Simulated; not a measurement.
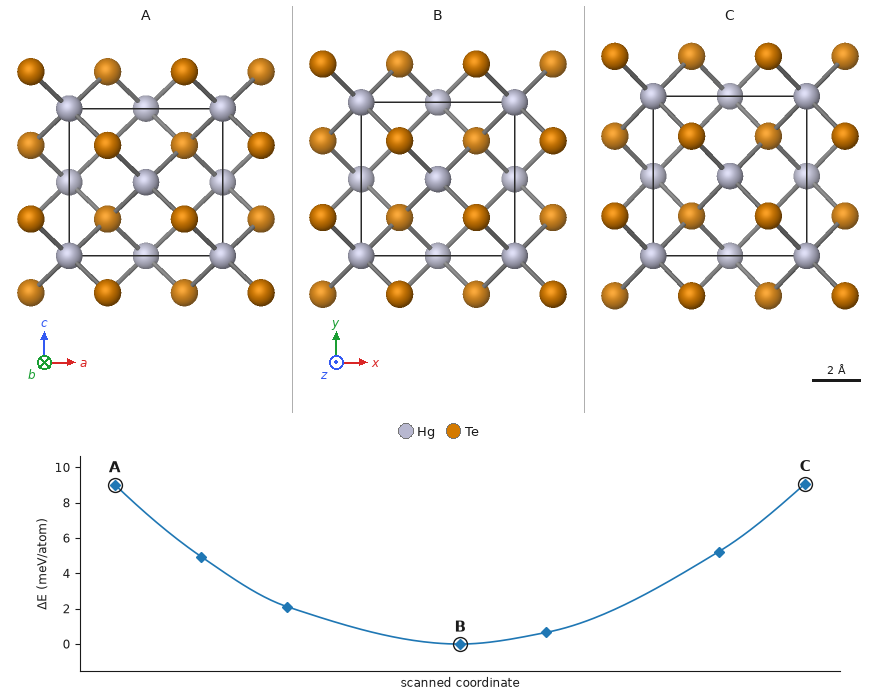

Frames of a one-coordinate scan of crystalline HgTe (F-43m). x, y and z are the Cartesian axes of the input. Style: ball-and-stick. Shown: the conventional cell (4 times the calculation's cell), along the b axis. Lengths and directions refer to the drawn axes.

Computed with DFT PBEsol, scalar-relativistic, plane waves, PAW. (plane-wave cutoff 420 eV; k-point mesh 16 × 16 × 16; occupations gaussian; smearing width 0.15 eV; no spin polarisation). Energies (free energies at the smearing named) are counted from the relaxed crystal.

Question: What is being scanned?

Answer: The cell is strained along y alone, with the atoms kept at their fractional coordinates. In the frames the strain is −0.04 (A), 0.00 (B), 0.04 (C). Of the computed points the lowest is at the strain 0.00, 0.0 meV/atom. At the ends of the scan the energy is 9.0 meV/atom (−0.04) and 9.1 meV/atom (0.04). The curvature at zero strain, (1/V) d²E/dε², is about 53 GPa; it is C₂₂ with clamped ions. The distortion takes the space group from F-43m to I-4m2. At the strain −0.04 the cell of the drawing goes c 6.512 → 6.251 Å.

Timing: 7 of the runs behind this (PBEsol single point; inputs of 2 atoms) took 16 to 53 s of wall time each (median 49 s), on 1 to 2 threads of Arm Neoverse V1 or Intel Xeon at 2.7 GHz. The hosts were shared, so the times are rough. The program was a development build.
